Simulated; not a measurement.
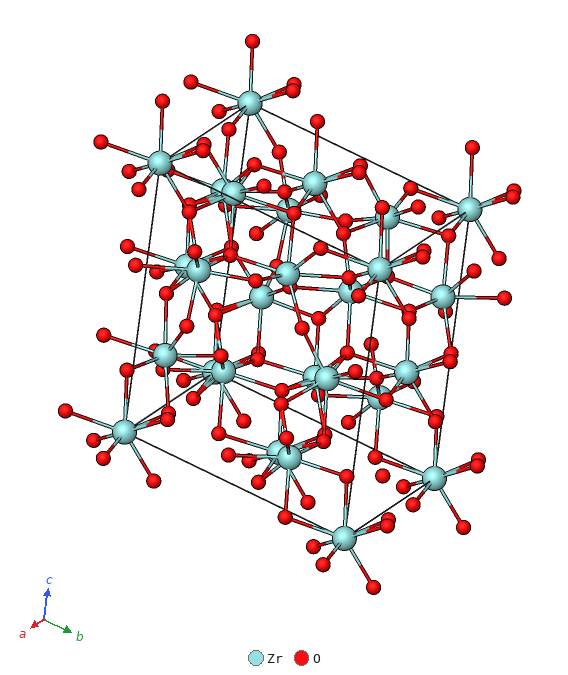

Structure drawing (ball-and-stick), viewed slightly off an axis. The lines enclose the cell (the run's own, in a reduced setting); boundary atoms appear with their images. Some neighbours outside the box are added.

The composition is Zr15O32.

**What surrounds each Zr atom?**

Each Zr has seven O. Some metal-metal contacts may not be counted.

**How do the bonded atoms link up through the crystal?**

The bonds build a three-dimensional framework.

Provenance: a structure as deposited in the Crystallography Open Database, repeated into a supercell with a point defect put in. The atoms were relaxed in a fixed cell with DFT, PBE, plane-wave PAW, scalar-relativistic.

The run behind this (47 atoms in its input) took 20 min on 4 threads of Intel Xeon at 2.6 GHz (Ice Lake), with a peak memory of 5.1 GiB. The host was shared, and the program was a development build.
